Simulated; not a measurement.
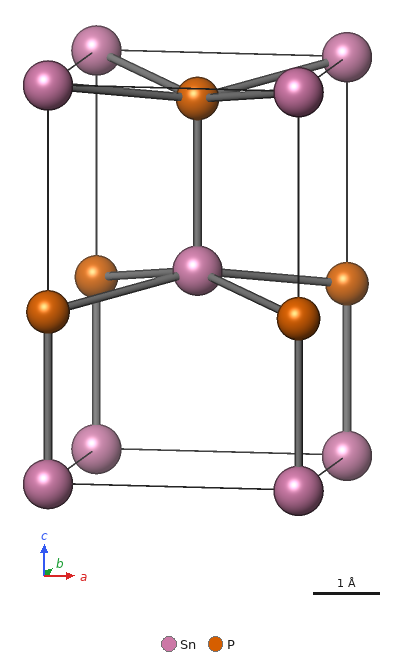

Phonons of a crystal of SnP, space group I4mm (No. 107), at the zone centre. A ball-and-stick model of the conventional cell (2 times the calculation's cell), seen slightly off an axis. Lengths and directions refer to the drawn axes.

Level of theory: DFT PBE, scalar-relativistic, plane waves, PAW. Settings: plane-wave cutoff 420 eV; k-point mesh 20 × 20 × 20; occupations fermi dirac; smearing width 0.15 eV; no spin polarisation.

The frequencies depend somewhat on the k-mesh and the smearing.

Q: List the optical modes.

A: The calculation's cell holds 2 atoms, so there are 3 optical modes, in 2 levels. The optical modes span E + A₁. No level is unstable.

```
level  symmetry  frequency (cm⁻¹)                    activity
    1         E               187  infrared- and Raman-active
    2        A₁               233  infrared- and Raman-active
```

The crystal is a metal, so free carriers screen the infrared response.

The modes drawn as arrows (one member of each degenerate set):

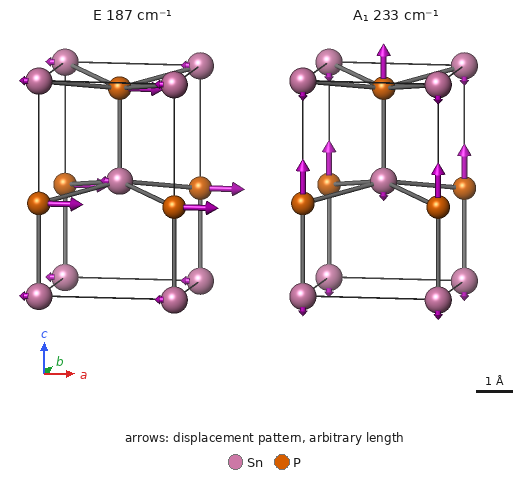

The PBE phonon run behind this took 9.7 min of wall time on one thread of Intel Xeon at 2.7 GHz, with a peak memory of 2 GiB. Launch command: `dft run input.yaml --threads 1 --pin off --max-ram 2560MiB --backend cpu --events-out ev --progress --plain --runs-dir out`. The host was shared with other jobs. The program was a development build.
